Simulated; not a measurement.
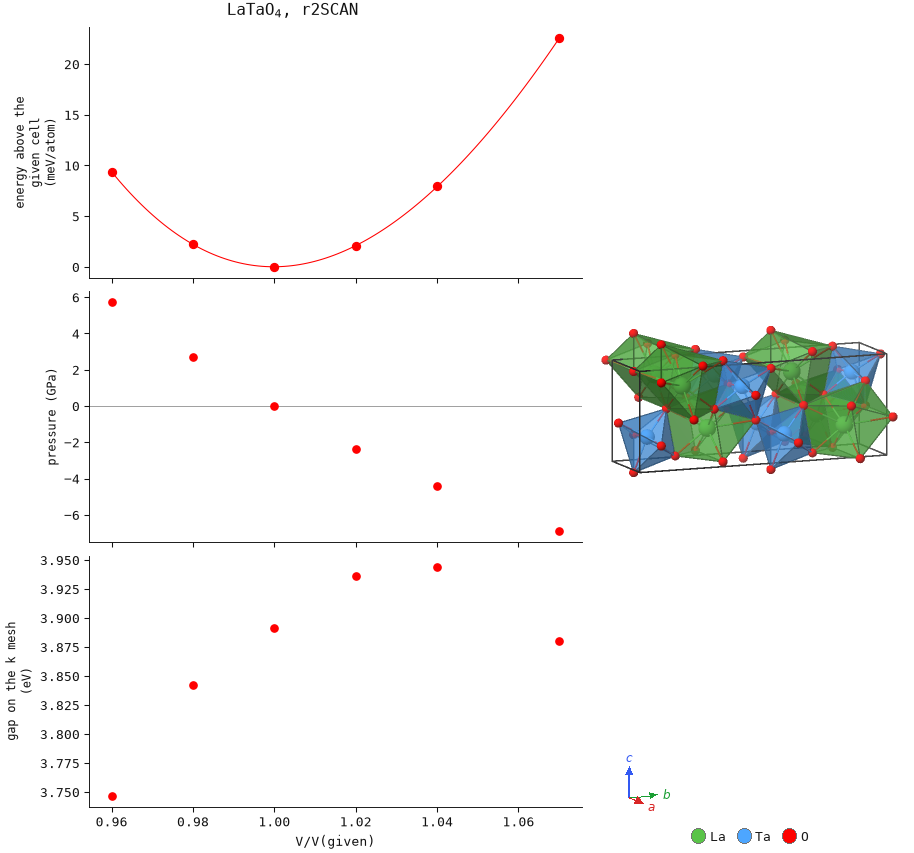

Plotted: energy above the given cell, pressure and gap on the k mesh against V/V(given) for LaTaO₄, space group Cmc2_1 (No. 36). The conventional cell is drawn beside the plot.

Cell as given: a = 7.617 Å, b = 7.617 Å, c = 5.649 Å, α = 90.00°, β = 90.00°, γ = 149.93°; 12 atoms.

Computed with an electronic-structure code: plane-wave density functional theory, PAW datasets, Gaussian smearing 0.05 eV: equation of state, the given cell scaled in volume with shape and atoms relaxed at each volume (as far as symmetry leaves them free); third-order Birch-Murnaghan fit. Level: r2SCAN, no spin polarisation.

PAW set soft_2; wave cutoff 500 eV; k mesh 6×6×4; symmetry use detected.

V(given) is 13.69 Å³/atom.

Give the fitted equation-of-state parameters.

Answer. A third-order Birch–Murnaghan fit gives V0 = 13.68 Å³/atom, B0 = 126 GPa and B′ = 6.1.

How does the pressure vary with V/V(given)?

Answer. It falls from 5.7 GPa at V/V(given) 0.96 to −6.9 GPa at 1.07, and changes sign near 1.00.

Wall-clock times with 12 atoms in the input, where recorded: r2SCAN single point, 2.2 min; r2SCAN fixed-volume relaxation (5 runs), 2.6 to 3.9 min each. They ran on 4 threads of Arm Neoverse V2. The times give a sense of scale, and aren't a controlled comparison. The hosts were shared, and the program was a development build.
